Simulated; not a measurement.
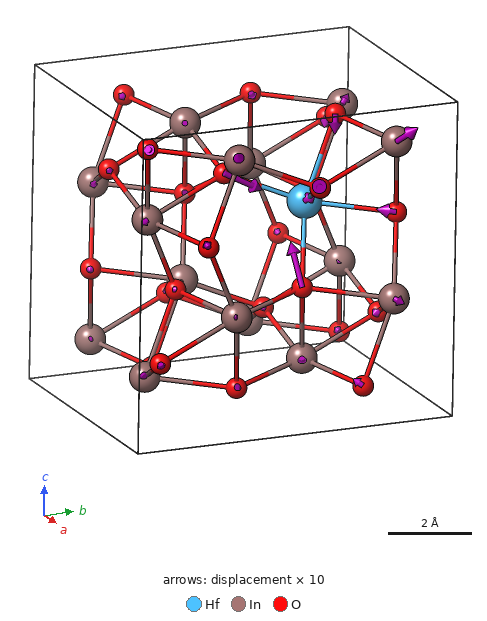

This is a relaxation of a defect cell of composition HfIn$_{15}$O$_{24}$. The starting structure is drawn; purple arrows show the displacements, magnified 10 times.

The picture is a ball-and-stick view of the cell of the calculation, seen slightly off an axis.

Method: DFT PBEsol, scalar-relativistic, plane waves, PAW. Set-up: plane-wave cutoff 420 eV; k-point mesh 2 × 2 × 2; occupations gaussian; smearing width 0.02 eV; mesh shifted by (0.5, 0.5, 0.5); collinear spin; atoms relaxed in a fixed cell; force threshold 0.03 eV/Å; at most 40 steps.

> What did the optimiser do to the structure, and how much energy did it gain?

The largest moves, 0.12 Å, are those of O atoms. By element the largest moves are O 0.12 Å, In 0.07 Å, Hf 0.04 Å. The lattice vectors keep their values. Some distances before and after: Hf–O 2.131 → 2.034 Å, In–O 2.258 → 2.355 Å, Hf–O 2.258 → 2.180 Å, In–O 2.258 → 2.334 Å. Bond angles that change, for instance: O–In–O 84.1° → 79.1°, O–In–O 159.6° → 154.7°, In–O–In 131.4° → 127.1°. After 4 accepted moves (5 points after the start) the energy has fallen by 0.589 eV per cell of the calculation. The largest force component goes from 1.9 to 0.028 eV/Å. 1 step only repeated the SCF at the same geometry. The program noted that the starting moments weren't kept. The run took 97 s on 8 threads of AMD EPYC 7B13 (Zen 3), on a shared host, peak memory 2.6 GiB.

Limits of the set-up: the k-point mesh may be coarse for a cell with partly filled bands; the periodic images lie only 8.0 Å apart, so the values are limited by the cell's size.
